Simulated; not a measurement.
Cu3SbS4, space group I-42m (No. 121), a = 5.370 Å, b = 5.370 Å, c = 10.746 Å, α = 90.00°, β = 90.00°, γ = 90.00°

| site | Wyckoff | x | y | z |
| --- | --- | --- | --- | --- |
| Cu1 | 4d | 0.5000 | 0.0000 | 0.2500 |
| Cu2 | 2b | 0.5000 | 0.5000 | 0.0000 |
| Sb | 2a | 0.0000 | 0.0000 | 0.0000 |
| S | 8i | 0.2385 | 0.2385 | 0.3684 |

Origin: coordinates from a relaxation with the program, DFT, r2SCAN, plane waves, PAW.

Describe the coordination of Cu1 (4d).

Answer. CuS4: an essentially ideal tetrahedron (coordination number 4, S = 0.06; next best see-saw, S = 8.8). Bonds: 4 × Cu–S 2.29 Å. The next neighbour, not counted, lies at 3.80 Å.

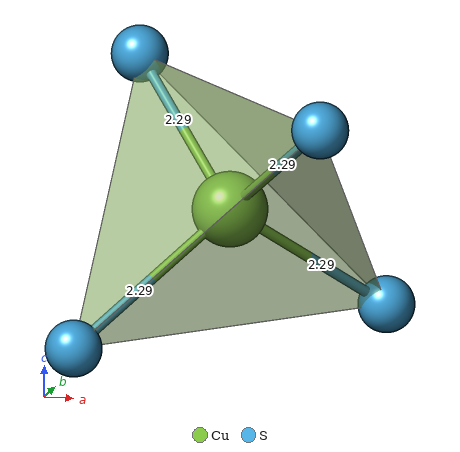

The polyhedron about Cu1 (4d). Continuous shape measures are computed against ideal polyhedra (0 is ideal; above about 3 the distortion is strong).

The r2SCAN relaxation behind this (8 atoms in its input) took 2.1 min (wall time) on 2 threads of AMD EPYC 7R13 (Zen 3), with a peak memory of 1.1 GiB. The host was shared, and the program was a development build.
